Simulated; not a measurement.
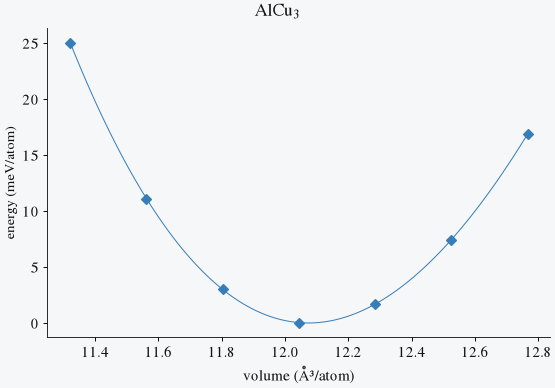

The picture above shows the energy against volume for AlCu₃, space group Fm-3m (No. 225).

Structure:
```
Cu Al
1.0
     0.00000    2.88801    2.88801
     2.88801    0.00000    2.88801
     2.88801    2.88801    0.00000
Cu Al
3 1
Direct
  0.75000 0.75000 0.75000
  0.25000 0.25000 0.25000
  0.50000 0.50000 0.50000
  0.00000 0.00000 0.00000
```

Calculation: plane-wave DFT, no spin polarisation; energies at scaled volumes of the given cell, shape and fractions fixed, counted from the fit's minimum, third-order Birch-Murnaghan fit. Level: r2SCAN.

```json
{"setting": "k mesh", "value": "8×8×8"}
{"setting": "occupations", "value": "Fermi–Dirac"}
{"setting": "smearing width", "value": "0.05 eV"}
{"setting": "potentials", "value": "built-in PAW"}
{"setting": "wave cutoff", "value": "500 eV"}
{"setting": "density cutoff", "value": "2000 eV"}
```

This calculation gives: equilibrium volume 12.07 Å³/atom and bulk modulus 151 GPa.

Now the level changes from r2SCAN to LDA. The second calculation uses wave cutoff 420.0 eV. What happens?

The equilibrium volume falls from 12.07 to 11.56 Å³/atom (−4.2 %) and the bulk modulus rises from 151 to 167 GPa (+11 %).

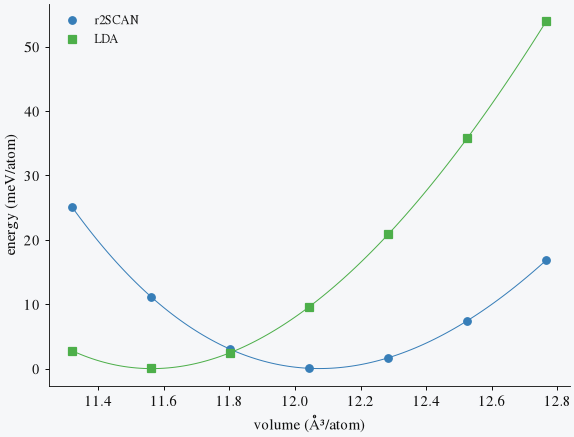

The two results together.

V0 and the bulk modulus come from third-order Birch–Murnaghan fits.

Wall-clock times with 4 atoms in the input: LDA single point (7 runs), 0.99 to 1.4 s each; r2SCAN single point (7 runs), 2.4 to 3.4 s each; LDA equation of state, 7.8 s; r2SCAN equation of state, 20 s. They ran on 2 threads of Intel Xeon Platinum 8488C (Sapphire Rapids). The times give a sense of scale, and aren't a controlled comparison. The hosts were shared, so the times are rough. The program was a development build.
